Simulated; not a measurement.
System: AlPt.

```
CELL_PARAMETERS angstrom
0.00000 0.00000 3.09155
3.09155 0.00000 0.00000
0.00000 3.09155 0.00000
ATOMIC_POSITIONS crystal
Al 0.00000 0.00000 0.04852
Pt 0.50000 0.50000 0.50000
```

Space group P4mm; a structure from a database of computed crystals, not necessarily the ambient phase; changed on purpose from its base cell (one atom moved); not relaxed (largest force 0.6 eV/Å); computed without spin polarisation.

All numbers below come from DFT PBE, scalar-relativistic, plane waves, PAW.

Question: What can the converged valence pseudo-density and electron localisation function tell about the bonding?

Answer: Al–Pt (2.59 Å): the density is about 0.4 e/Å³ at the midpoint; the ELF is about 0.45 at the midpoint.
Al–Pt (2.77 Å): ρ is about 0.3 e/Å³ halfway; the ELF is about 0.40 at the midpoint.

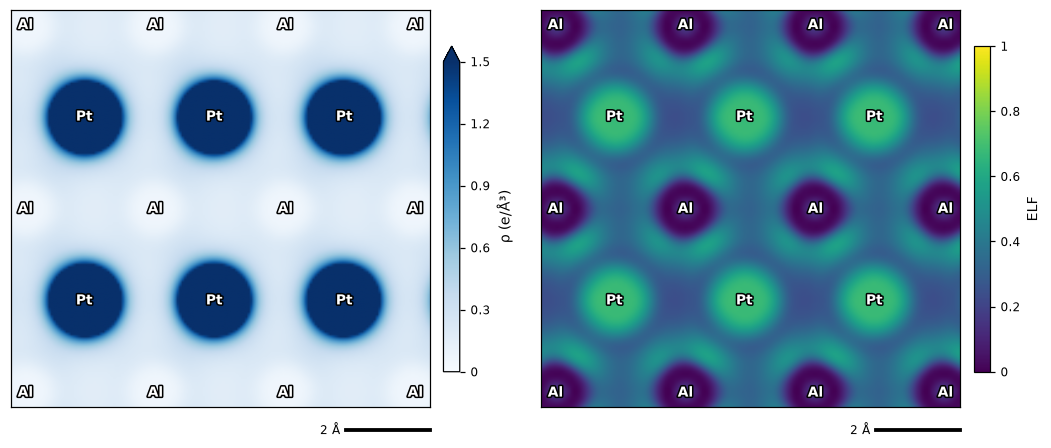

Computed valence pseudo-density and electron localisation function on the (11̄0) plane of the conventional cell, in this order. 

The PBE single point behind this (2 atoms in its input) took 9.2 s on one thread (processor not recorded). The command was `dft run input.yaml --threads 1 --pin off --max-ram 1331MiB --backend cpu --events-out ev --progress --plain --runs-dir out`. The program was a development build.
